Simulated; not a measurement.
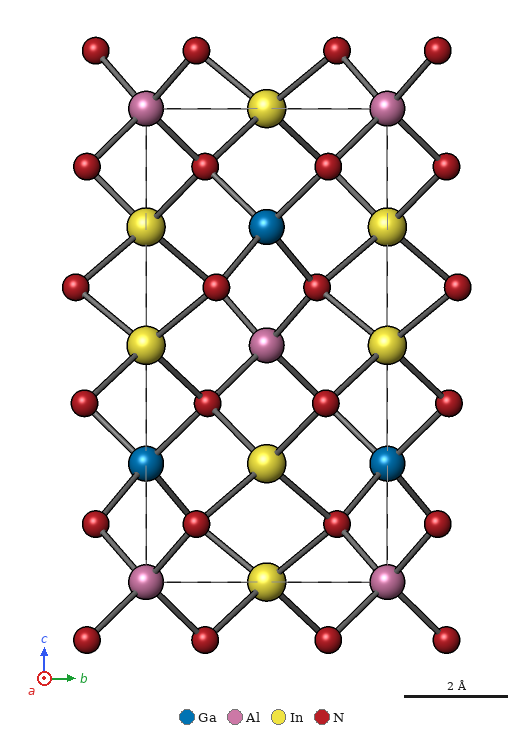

A ball-and-stick rendering, viewed along the a axis. The solid frame is a single conventional unit cell within a 2×1×1 block. Some neighbours outside the box are added.

Cell parameters: a = 4.731 Å, b = 4.731 Å, c = 9.281 Å, α = 90.00°, β = 90.00°, γ = 90.00°.

Pairs joined by sticks: Al–N up to 2.39 Å, Ga–N up to 2.47 Å, In–N up to 2.72 Å (cut-off distances).

The composition is AlIn$_{2}$GaN$_{4}$.

> Lattice type?

Body-centred tetragonal.

> What is the coordination of Ga?

Each Ga has four N in a tetrahedral arrangement at about 2.0 Å.

> What is In bonded to?

Four N in a distorted tetrahedral arrangement at about 2.2 Å.

> What extended units do the bonds make?

The bonds build a three-dimensional framework.

Provenance: a structure listed in the Materials Project, with elements exchanged, so it need not be a known form of the compound. Cell shown after relaxation with DFT PBEsol, scalar-relativistic, plane waves, PAW.

The PBEsol cell relaxation behind this (16 atoms in its input) needed 3.9 min on 2 threads of Intel Xeon 6975P-C (Granite Rapids), with a peak memory of 1.5 GiB. The host was shared with other jobs. The program was a development build.
